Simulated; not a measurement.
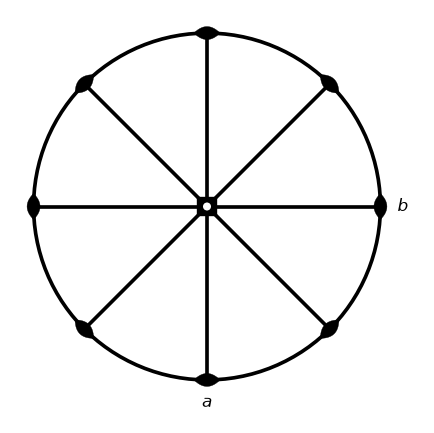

Stereographic projection: heavy lines are mirror planes (a heavy rim: a mirror in the plane of the page); lens, triangle, square and hexagon are 2-, 3-, 4- and 6-fold axes, a lens in an open square is −4, a triangle in an open hexagon −6; thin dashed diameters join the ends of axes that lie in the page; a small open circle marks inversion. The c axis points at the viewer. Computed from the symmetry operations of a computed or model structure of composition ZrSnTe.

Question: Which point group is this?

Answer: 4/mmm (D4h), order 16, tetragonal system: one fourfold axis, four twofold axes, five mirror planes, an inversion centre.

Question: Which physical properties does it allow?

Answer: It is centrosymmetric, so neither piezoelectric nor pyroelectric; it is not chiral.

Run time: a run of the PBE cell relaxation behind this (6 atoms in its input) took 31 s of wall time on one thread of Intel Xeon 6975P-C (Granite Rapids). The host was shared, and the program was a development build.
